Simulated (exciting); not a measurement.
**A series of single points on NbC**

System: NbC (Fm-3m, 2 atoms in the cell).
Method: Kohn-Sham DFT of a periodic cell, PBE, all-electron LAPW+lo, shipped species files, no spin polarisation (exciting sodium).

The 7 runs differ only in the geometry, by an even scaling of the cell at fixed fractional positions. The structure derives from an entry of the Crystallography Open Database.

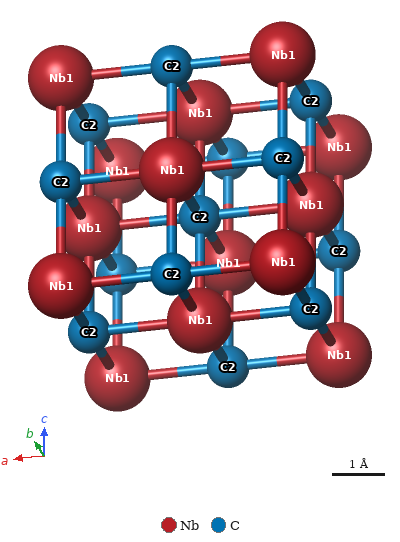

Figure 1. The structure of run 4 (ball-and-stick view of the cell 4 times as large as that of the calculation, set on its symmetry axes, seen at an oblique angle; atoms are numbered from 1 in the order of the input).

## Input of run 4
```
<input>
  <title>NbC</title>
  <structure speciespath="./" tshift="false">
    <crystal scale="1">
      <basevect>0.000000000000 4.222687511783 4.222687511783</basevect>
      <basevect>4.222687511783 0.000000000000 4.222687511783</basevect>
      <basevect>4.222687511783 4.222687511783 0.000000000000</basevect>
    </crystal>
    <species speciesfile="Nb.xml" rmt="2.3">
      <atom coord="0.000000000000 0.000000000000 0.000000000000"/>
    </species>
    <species speciesfile="C.xml" rmt="1.45">
      <atom coord="0.500000000000 0.500000000000 0.500000000000"/>
    </species>
  </structure>
  <groundstate do="fromscratch" ngridk="10 10 10" rgkmax="7.5" gmaxvr="14" lmaxapw="10" lmaxmat="10" lmaxvr="8" xctype="GGA_PBE" stype="Fermi Dirac" swidth="0.00183747" nempty="14" ValenceRelativity="iora*" epsengy="1e-05" epspot="1e-05" maxscl="60" tforce="true" outputlevel="normal"/>
  <properties>
    <chargedensityplot>
      <plot3d>
        <box grid="16 16 16">
          <origin coord="0 0 0"/>
          <point coord="1 0 0"/>
          <point coord="0 1 0"/>
          <point coord="0 0 1"/>
        </box>
      </plot3d>
    </chargedensityplot>
    <elfplot>
      <plot3d>
        <box grid="16 16 16">
          <origin coord="0 0 0"/>
          <point coord="1 0 0"/>
          <point coord="0 1 0"/>
          <point coord="0 0 1"/>
        </box>
      </plot3d>
    </elfplot>
    <exccplot>
      <plot3d>
        <box grid="16 16 16">
          <origin coord="0 0 0"/>
          <point coord="1 0 0"/>
          <point coord="0 1 0"/>
          <point coord="0 0 1"/>
        </box>
      </plot3d>
    </exccplot>
  </properties>
</input>
```

Command:
```bash
OMP_NUM_THREADS=1 exciting_smp
```

Lattice vectors (Å) and fractional positions of run 4:
```
   0.000000    2.234550    2.234550
   2.234550    0.000000    2.234550
   2.234550    2.234550    0.000000
Nb  0.000000  0.000000  0.000000
C   0.500000  0.500000  0.500000
```

Run 3 has the same physical settings and fractional positions; its lattice vectors (Å) are:
```
   0.000000    2.219553    2.219553
   2.219553    0.000000    2.219553
   2.219553    2.219553    0.000000
```

## Results, with one run withheld

```tsv
run	volume per atom (Å³)	free energy per atom, from the lowest run given (meV)
1	10.488	57.78
2	10.711	28.18
3	10.934	?
4	11.158	0.22
5	11.381	0.00
6	11.604	7.49
7	11.827	22.07
```

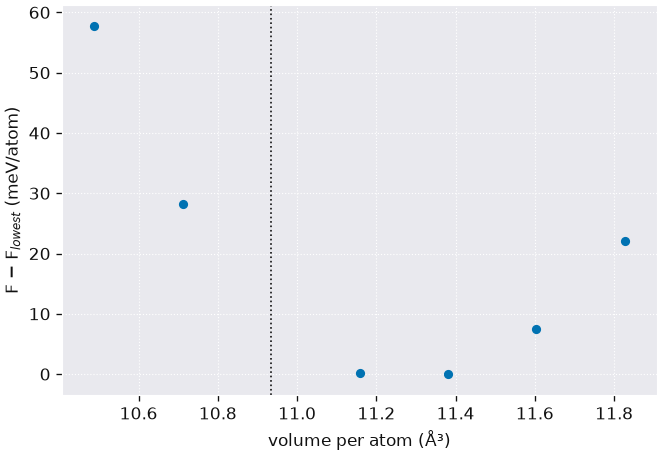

Figure 2. Free energy per atom of the runs given; the dotted line marks run 3.

What should run 3 give?

A cubic polynomial in V^(−2/3) (the Birch–Murnaghan form), fitted to the 6 runs given, misses them by at most 0.05 meV per atom. With x = V^(−2/3) − 0.20003 Å⁻², it reads F = −0.10126 + 1406.2 x + 6.0124e+05 x² + 6.3363e+05 x³ (meV per atom). At run 3 it gives 9.36 meV per atom, and the run itself gives 9.29. The fit has its minimum at 11.277 Å³ per atom, where V d²F/dV² gives 299 GPa: the bulk modulus at this level, since symmetry fixes the shape and the positions.

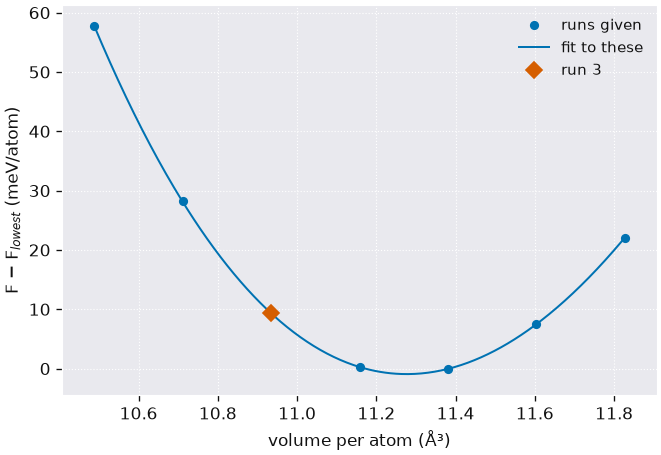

Figure 3. The fit and the withheld run.

## Some lines of the output (run 3)
```
[...]
 DOS at Fermi energy (states/Ha/cell)       :         7.28299263
 Absolute change in total energy   (target) :  0.379511E-05  ( 0.100000E-04)
 Total energy                               :     -3858.61797564
 Fermi energy                               :         0.54319589
 DOS at Fermi energy (states/Ha/cell)       :         7.28303573
 Absolute change in total energy   (target) :  0.191529E-04  ( 0.100000E-04)
 Total energy                               :     -3858.61797245
 DOS at Fermi energy (states/Ha/cell)       :         7.28300900
 Absolute change in total energy   (target) :  0.319613E-05  ( 0.100000E-04)
 Total energy                               :     -3858.61797300
 DOS at Fermi energy (states/Ha/cell)       :         7.28301179
 Absolute change in total energy   (target) :  0.554168E-06  ( 0.100000E-04)
 Total energy                               :     -3858.61797290
 DOS at Fermi energy (states/Ha/cell)       :         7.28301094
```

Wall times with 2 atoms in the input: PBE equation of state (6 runs), 2 to 3.1 min each; PBE single point, 2.7 min. They ran on one thread of Arm Neoverse V2. This isn't a like-for-like benchmark. The hosts were shared with other jobs.
